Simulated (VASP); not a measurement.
## Energy of SnS2 along an even scaling of the cell

System: SnS2 (P6₃mc, 6 atoms in the cell).
Method: Kohn-Sham DFT of a periodic cell, PBEsol, VASP PAW PBE potentials, recommended, no spin polarisation (VASP 6.6.1).

The 7 runs differ only in the geometry, by an even scaling of the cell at fixed fractional positions. The structure derives from a Materials Project entry.

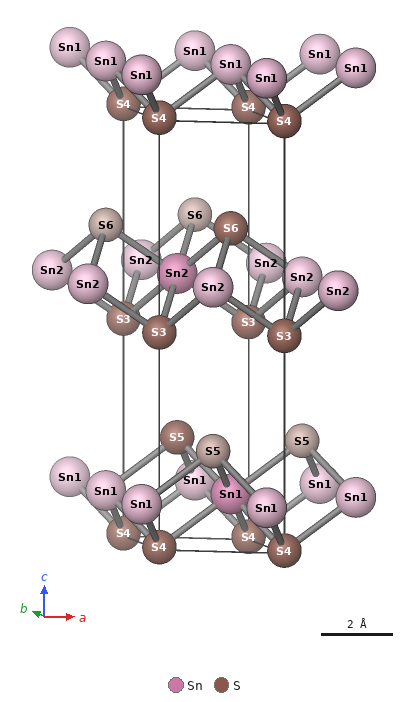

Figure 1. The structure of run 4 (ball-and-stick view of the cell of the calculation, seen slightly off an axis; neighbours outside the cell are drawn fainter; atoms are numbered from 1 in the order of the input).

## INCAR of run 4
```
PREC     = Accurate       # precision mode
ENCUT    = 520            # plane-wave cutoff, eV
EDIFF    = 1E-7           # SCF threshold, eV
ISMEAR   = -1             # smearing method
SIGMA    = 0.05           # smearing width, eV
LREAL    = F              # projectors in reciprocal space
LASPH    = T              # aspherical terms in the spheres
NELM     = 80             # most SCF steps
ALGO     = Normal         # electronic algorithm
ISIF     = 2              # what is computed and relaxed
LWAVE    = F              # write WAVECAR
LCHARG   = T              # write CHGCAR
GGA      = PS             # functional
LVHAR    = T            
NBANDS   = 35             # bands
KPAR     = 2
```

## KPOINTS of run 4
```
Automatic mesh
0
Gamma
  8 8 3
```

## POSCAR of run 4
```
SnS2
1.0
    3.6758468805      0.0000000000      0.0000000000
   -1.8379234402      3.1833767789      0.0000000000
    0.0000000000      0.0000000000     12.3389486200
Sn S
2 4
Direct
    0.6666666667      0.3333333333      0.1250100700
    0.3333333333      0.6666666667      0.6250100700
    0.0000000000      0.0000000000      0.5065878100
    0.0000000000      0.0000000000      0.0065878100
    0.3333333333      0.6666666667      0.2434041200
    0.6666666667      0.3333333333      0.7434041200
```

Command:
```bash
cat potpaw_PBE.64/Sn_d/POTCAR potpaw_PBE.64/S/POTCAR > POTCAR
mpirun -np 2 vasp_std > vasp.out
```

Run 6 has the same physical settings and fractional positions; its lattice vectors (Å) are:
```
   3.724219    0.000000    0.000000
  -1.862109    3.225268    0.000000
   0.000000    0.000000   12.501322
```

## Results, with one run withheld

```tsv
run	volume per atom (Å³)	free energy per atom, from the lowest run given (meV)	pressure (GPa)	gap on the mesh (eV)
1	22.620	17.05	4.60	1.45
2	23.102	6.03	2.65	1.41
3	23.583	0.54	0.92	1.37
4	24.064	0.00	−0.63	1.33
5	24.546	3.85	−2.01	1.29
6	25.027	?	?	?
7	25.508	22.86	−4.33	1.22
```

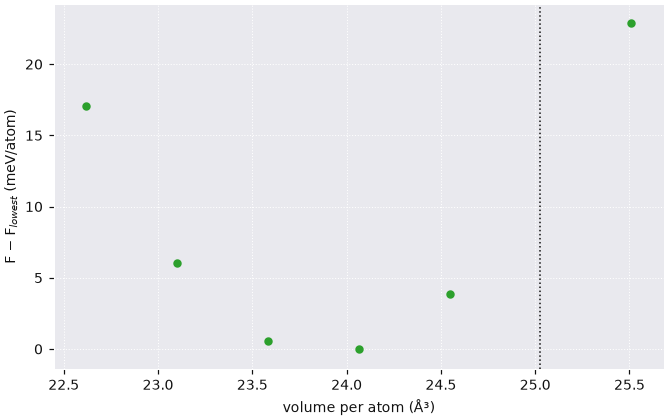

Figure 2. Free energy per atom of the runs given; the dotted line marks run 6.

What should run 6 give?

A cubic polynomial in V^(−2/3) (the Birch–Murnaghan form), fitted to the 6 runs given, misses them by at most 0.01 meV per atom. With x = V^(−2/3) − 0.12061 Å⁻², it reads F = −0.33772 + 27.113 x + 8.7388e+05 x² + 2.5308e+06 x³ (meV per atom). At run 6 it gives 11.61 meV per atom, and the run itself gives 11.62. The slope of the fit gives a pressure −dF/dV of −3.19 GPa there, and the run prints −3.24 GPa. The two needn't agree exactly: the fit is approximate, and the printed stress carries an error of its own. The fit has its minimum at 23.879 Å³ per atom, where V d²F/dV² gives 75.8 GPa. Cell shape and fractional positions are held, so this is the stiffness under even scaling; the relaxed bulk modulus wasn't computed and can be far lower in a crystal of layers, chains or molecules like this one. The gap on the mesh goes, without turning, from 1.45 eV in run 1 to 1.22 eV in run 7; run 6 has 1.25 eV. These are gaps of this functional on this mesh, which can miss the band edges; they aren't the measured gap.

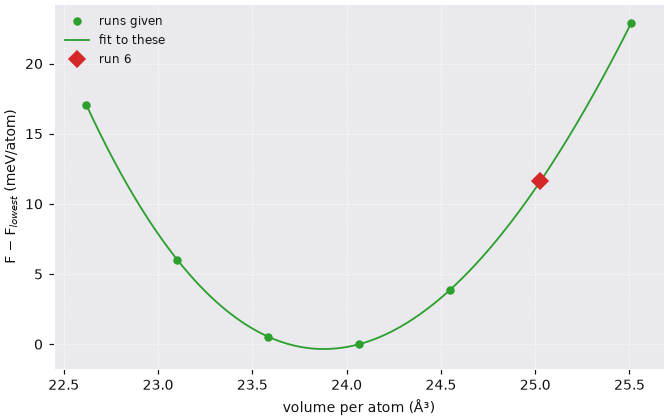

Figure 3. The fit and the withheld run.

## OSZICAR and lines of OUTCAR (run 6)
```
N       E                     dE             d eps       ncg     rms          rms(c)
DAV:   1     0.509943275667E+03    0.50994E+03   -0.23599E+04  1444   0.175E+03
DAV:   2     0.559916555598E+02   -0.45395E+03   -0.43461E+03  1408   0.476E+02
DAV:   3    -0.245128259946E+02   -0.80504E+02   -0.78513E+02  1694   0.170E+02
DAV:   4    -0.292296197888E+02   -0.47168E+01   -0.46752E+01  1696   0.434E+01
DAV:   5    -0.293775285993E+02   -0.14791E+00   -0.14768E+00  1984   0.805E+00    0.110E+01
DAV:   6    -0.285250157344E+02    0.85251E+00   -0.13144E+00  2001   0.115E+01    0.765E+00
DAV:   7    -0.284778705519E+02    0.47145E-01   -0.65555E-01  1903   0.453E+00    0.122E+00
DAV:   8    -0.284630049764E+02    0.14866E-01   -0.90999E-02  1972   0.252E+00    0.922E-01
DAV:   9    -0.284633137444E+02   -0.30877E-03   -0.72859E-03  1802   0.456E-01    0.202E-01
DAV:  10    -0.284633127711E+02    0.97333E-06   -0.66288E-04  2108   0.196E-01    0.162E-01
DAV:  11    -0.284633750716E+02   -0.62300E-04   -0.18195E-04  1674   0.697E-02    0.334E-02
DAV:  12    -0.284633809890E+02   -0.59174E-05   -0.95670E-06  1869   0.172E-02    0.184E-02
DAV:  13    -0.284633836525E+02   -0.26635E-05   -0.74873E-06  1629   0.182E-02    0.782E-03
DAV:  14    -0.284633838792E+02   -0.22679E-06   -0.76548E-07  1581   0.466E-03    0.537E-03
DAV:  15    -0.284633839656E+02   -0.86382E-07   -0.55331E-08  1080   0.156E-03
   1 F= -.28463384E+02 E0= -.28463384E+02  d E =-.567411E-06
[... from OUTCAR:]
  free energy    TOTEN  =       -28.46338397 eV
  energy without entropy =      -28.46338340  energy(sigma->0) =      -28.46338368
 E-fermi :   4.0879     XC(G=0):  -9.2675     alpha+bet :-10.2658
  free  energy   TOTEN  =       -28.4633839656 eV
  energy  without entropy=      -28.4633833982  energy(sigma->0) =      -28.46338368
```

Wall time of the runs with 6 atoms in the input: PBEsol equation of state (6 runs), 80 to 95 s each; PBEsol single point, 90 s. They ran on 2 MPI ranks of AMD EPYC 7R43 (Zen 3). The times give a sense of scale, and aren't a controlled comparison. The hosts were shared with other jobs, which can slow a run.
